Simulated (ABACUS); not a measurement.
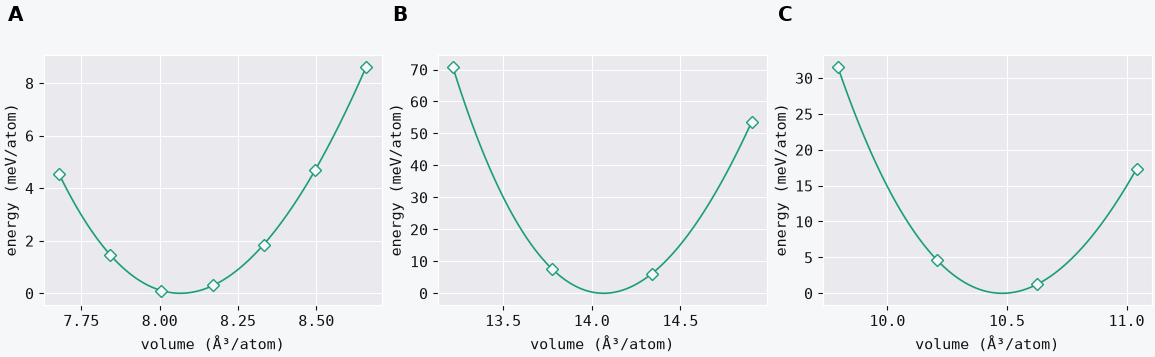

Each panel shows the energy against volume for one of these solids: AlN, F-43m (No. 216); Ir, Fm-3m (No. 225); LiF, Fm-3m (No. 225).

Calculation (ABACUS 3.10.1): DFT in plane waves or numerical atomic orbitals with pseudopotentials, no spin polarisation; energies at scaled volumes of the given cell, shape and fractions fixed, counted from the fit's minimum, third-order Birch-Murnaghan fit. Level: PBEsol.

**Match the panels to the solids.**

A is LiF (energy from 0.09 meV/atom to 8.63 meV/atom, V0 8.066 Å³/atom, B0 71.8 GPa); B is Ir (energy from 6.18 meV/atom to 70.94 meV/atom, V0 14.07 Å³/atom, B0 389 GPa); C is AlN (energy from 1.24 meV/atom to 31.59 meV/atom, V0 10.48 Å³/atom, B0 201 GPa).

For LiF, limits of the calculation: home made orbitals.

Cost: 17 of the runs behind this (PBEsol equation of state) needed 1.3 to 22 s of wall time each (median 2.9 s), on 4 MPI ranks of AMD EPYC 9R45 (Zen 5) or Intel Xeon Platinum 8488C (Sapphire Rapids). The hosts were shared, so the times are rough.
